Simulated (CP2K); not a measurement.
# Tl: 6 runs along one coordinate

System: Tl (Im-3m, 1 atom in the cell).
Method: Kohn-Sham DFT of a periodic cell, PBE, GTH-PBE with UZH-TZVP basis, no spin polarisation (CP2K 2026.2).

The 6 runs differ only in the geometry, by an even scaling of the cell at fixed fractional positions. The structure derives from a Materials Project entry.

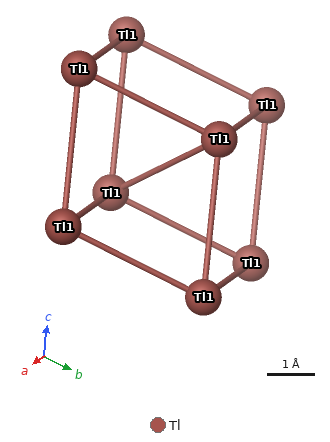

Figure 1. The structure of run 4 (ball-and-stick view of the cell of the calculation, seen slightly off an axis; atoms are numbered from 1 in the order of the input).

## Input of run 4
```
&GLOBAL
  PROJECT tl_eos
  RUN_TYPE ENERGY_FORCE
  PRINT_LEVEL LOW
&END GLOBAL
&FORCE_EVAL
  METHOD QS
  STRESS_TENSOR ANALYTICAL
  &DFT
    BASIS_SET_FILE_NAME BASIS_MOLOPT_UZH
    POTENTIAL_FILE_NAME POTENTIAL_UZH
    WFN_RESTART_FILE_NAME previous-RESTART.kp
    &MGRID
      CUTOFF 450
      REL_CUTOFF 60
      NGRIDS 5
    &END MGRID
    &QS
      METHOD GPW
      EPS_DEFAULT 1.0E-10
    &END QS
    &KPOINTS
      SCHEME MONKHORST-PACK 10 10 10
      GAMMA_CENTERED T
      SYMMETRY T
      SYMMETRY_BACKEND SPGLIB
    &END KPOINTS
    &SCF
      SCF_GUESS RESTART
      EPS_SCF 1.0E-6
      MAX_SCF 100
      ADDED_MOS 8
      CHOLESKY OFF
      EPS_EIGVAL 1.0E-7
      &DIAGONALIZATION ON
        ALGORITHM STANDARD
      &END DIAGONALIZATION
      &MIXING ON
        METHOD BROYDEN_MIXING
        ALPHA 0.4
        BETA 1.5
        NBUFFER 8
      &END MIXING
      &SMEAR ON
        METHOD FERMI_DIRAC
        ELECTRONIC_TEMPERATURE 580.23
      &END SMEAR
    &END SCF
    &XC
      &XC_FUNCTIONAL
        &GGA_X_PBE
        &END GGA_X_PBE
        &GGA_C_PBE
        &END GGA_C_PBE
      &END XC_FUNCTIONAL
    &END XC
    &PRINT
      &KPOINTS ON
      &END KPOINTS
      &MULLIKEN ON
      &END MULLIKEN
      &MO ON
        ENERGIES T
        OCCUPATION_NUMBERS T
        &EACH
          QS_SCF 0
        &END EACH
        ADD_LAST NUMERIC
      &END MO
    &END PRINT
  &END DFT
  &SUBSYS
    &CELL
      ABC 3.4103199852 3.4103199851 3.4103199851
      ALPHA_BETA_GAMMA 109.4712206350 109.4712206348 109.4712206352
      PERIODIC XYZ
    &END CELL
    &COORD
      SCALED
      Tl  0.0000000000 0.0000000000 0.0000000000
    &END COORD
    &KIND Tl
      BASIS_SET TZVP-MOLOPT-PBE-GTH-q13
      POTENTIAL GTH-PBE-q13
    &END KIND
    &PRINT
      &ATOMIC_COORDINATES ON
      &END ATOMIC_COORDINATES
      &CELL ON
      &END CELL
    &END PRINT
  &END SUBSYS
  &PRINT
    &FORCES ON
    &END FORCES
    &STRESS_TENSOR ON
    &END STRESS_TENSOR
  &END PRINT
&END FORCE_EVAL
```

Command:
```bash
OMP_NUM_THREADS=1 cp2k.psmp -i tl_eos.inp -o tl_eos.out
```

Run 2 has the same physical settings and fractional positions; its lattice vectors (Å) are:
```
   3.342095    0.000000    0.000000
  -1.114032    3.150958    0.000000
  -1.114032   -1.575479    2.728809
```

## Results, with one run withheld

| run | volume per atom (Å³) | free energy per atom, from the lowest run given (meV) | pressure (GPa) |
| --- | --- | --- | --- |
| 1 | 28.138 | 36.18 | 4.04 |
| 2 | 28.737 | ? | ? |
| 3 | 29.335 | 13.06 | 2.23 |
| 4 | 30.533 | 1.92 | 0.81 |
| 5 | 31.131 | 0.00 | 0.22 |
| 6 | 31.730 | 0.15 | −0.30 |

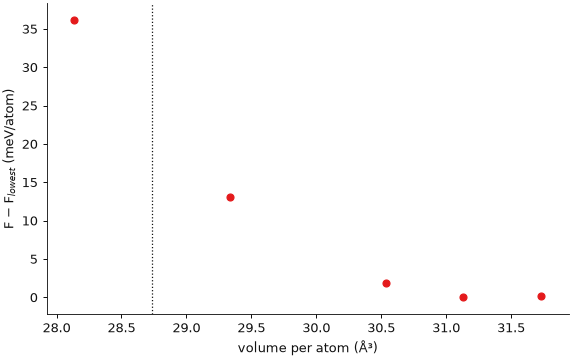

Figure 2. Free energy per atom of the runs given; the dotted line marks run 2.

Fit the runs given and predict run 2.

A cubic polynomial in V^(−2/3) (the Birch–Murnaghan form), fitted to the 5 runs given, misses them by under 0.01 meV per atom. With x = V^(−2/3) − 0.10328 Å⁻², it reads F = 4.5148 + 3417.6 x + 6.3502e+05 x² + 4.3869e+06 x³ (meV per atom). At run 2 it gives 22.92 meV per atom, and the run itself gives 22.93. The slope of the fit gives a pressure −dF/dV of 3.08 GPa there, and the run prints 3.08 GPa. The fit has its minimum at 31.383 Å³ per atom, where V d²F/dV² gives 27.4 GPa: the bulk modulus at this level, since symmetry fixes the shape and the positions.

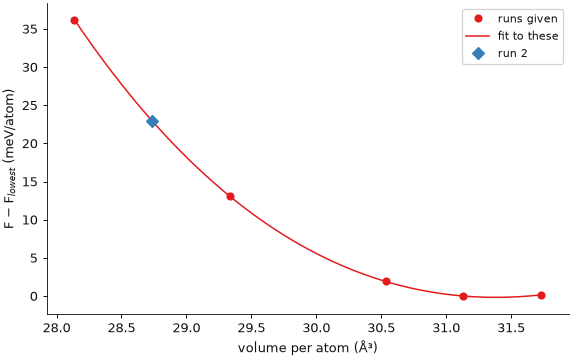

Figure 3. The fit and the withheld run.

## Some lines of the output (run 2)
```
[...]
 CELL| Volume [angstrom^3]:                                            28.736546
 CELL_REF| Volume [angstrom^3]:                                        28.736546
                        Smear method:                                FERMI_DIRAC
  Step     Update method      Time    Convergence         Total energy    Change
  Fermi energy:                                                 0.26564671545803
  Total energy:                                               -49.91378684271333
  Total energy (extrapolated to T->0):                        -49.91373542264478
 MO| E(Fermi):            0.265647 a.u.          7.228615 eV
 MO| Band gap:            0.205859 a.u.          5.601709 eV
```

Notes: Spin–orbit coupling is left out, which matters for Tl.

Cost: 6 timed runs behind this (PBE single point) took 66 to 74 s of wall time each (median 68 s), on one thread of Arm Neoverse V1. The hosts were shared, so the times are rough.
